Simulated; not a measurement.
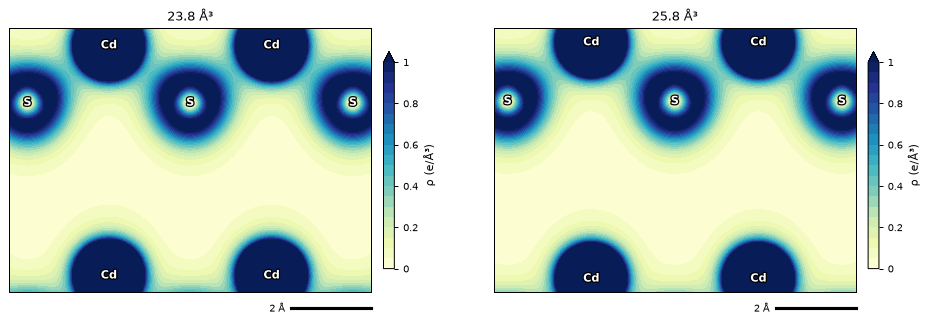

CdS. The valence electron density of cells scaled evenly to different volumes (given per atom above each panel), on the (101̄) plane of each (indices in the axes of the cell below), at one length scale and on one colour scale.

All numbers below come from Kohn-Sham DFT of a periodic cell, PBE, spin-orbit coupling, built-in PAW.

Core electrons are frozen (PAW), and the valence fields are smoothed inside the atomic spheres.

The largest cell:

```yaml
crystal:
  lattice:
    - [0.00000, 2.95488, 2.95488]
    - [2.95488, 0.00000, 2.95488]
    - [2.95488, 2.95488, 0.00000]
  atoms:
    - { symbol: Cd, position: [0.00000, 0.00000, 0.00000] }
    - { symbol: S, position: [0.75000, 0.75000, 0.75000] }
```

| volume (Å³/atom) | Cd–S contact in the plane (Å) | ρ at its midpoint (e/Å³) | pressure (GPa) | gap on the mesh (eV) | 
| --- | --- | --- | --- | --- |
| 23.82 | 2.492 | 0.448 | 5.7 | 1.22 | 
| 24.31 | 2.509 | ? | ? | ? | 
| 25.80 | 2.559 | 0.398 | 0.4 | 1.04 | 

> What values belong in the row with question marks?

Over the known rows ln ρ falls by 1.77 per Å of Cd–S distance (the line through the two), which gives 0.435 e/Å³ at 2.509 Å; the calculation gives 0.435 e/Å³. For the pressure, a straight line in volume between the neighbouring rows gives 4.4 GPa; the calculation gives 4.2. For the gap on the mesh, a straight line in volume between the neighbouring rows gives 1.18 eV; the calculation gives 1.17.

Cost: 3 timed runs behind this (PBE single point with spin-orbit coupling; inputs of 2 atoms) took 4.6 to 4.9 s of wall time each, on 2 threads of AMD EPYC 7B13 (Zen 3). Launch command: `dft run input.yaml --threads 2 --pin off --max-ram 5120MiB --backend cpu --events-out ev --progress --plain --runs-dir out`. The hosts were shared, and the program was a development build.
